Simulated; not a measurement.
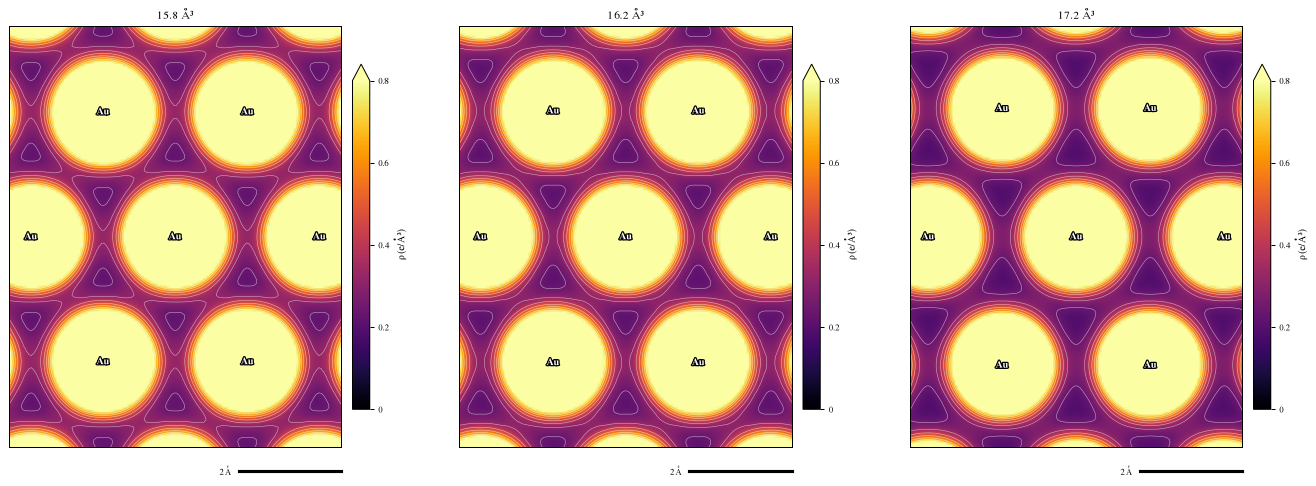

Au. The valence electron density of cells scaled evenly to different volumes (given per atom above each panel), on the (111) plane of each (indices in the axes of the cell below), at one length scale and on one colour scale.

All numbers below come from Kohn-Sham DFT of a periodic cell, rPW86-PBE, built-in PAW.

The largest cell:

```
Au
1.0
     0.00000    2.04848    2.04848
     2.04848    0.00000    2.04848
     2.04848    2.04848    0.00000
Au
1
Direct
  0.00000 0.00000 0.00000
```

| volume (Å³/atom) | Au–Au contact in the plane (Å) | ρ at its midpoint (e/Å³) | pressure (GPa) | 
| --- | --- | --- | --- |
| 15.84 | 2.819 | 0.323 | 39.3 | 
| 16.18 | 2.839 | 0.311 | 33.1 | 
| 16.85 | 2.878 | ? | ? | 
| 17.19 | 2.897 | 0.279 | 18.3 | 

Estimate the missing row, and compare with the calculation.

Over the known rows ln ρ falls by 1.88 per Å of Au–Au distance (a least-squares line), which gives 0.289 e/Å³ at 2.878 Å; the calculation gives 0.290 e/Å³. For the pressure, a straight line in volume between the neighbouring rows gives 23.3 GPa; the calculation gives 22.7, lower because pressure rises ever faster on compression.

Cost: 4 timed runs behind this (rPW86-PBE single point) needed 0.7 to 0.78 s of wall time each, on 2 threads of Intel Xeon Platinum 8488C (Sapphire Rapids). Launch command: `dft run input.yaml --threads 2 --pin off --max-ram 5120MiB --backend cpu --events-out ev --progress --plain --runs-dir out`. The hosts were shared, and the program was a development build.
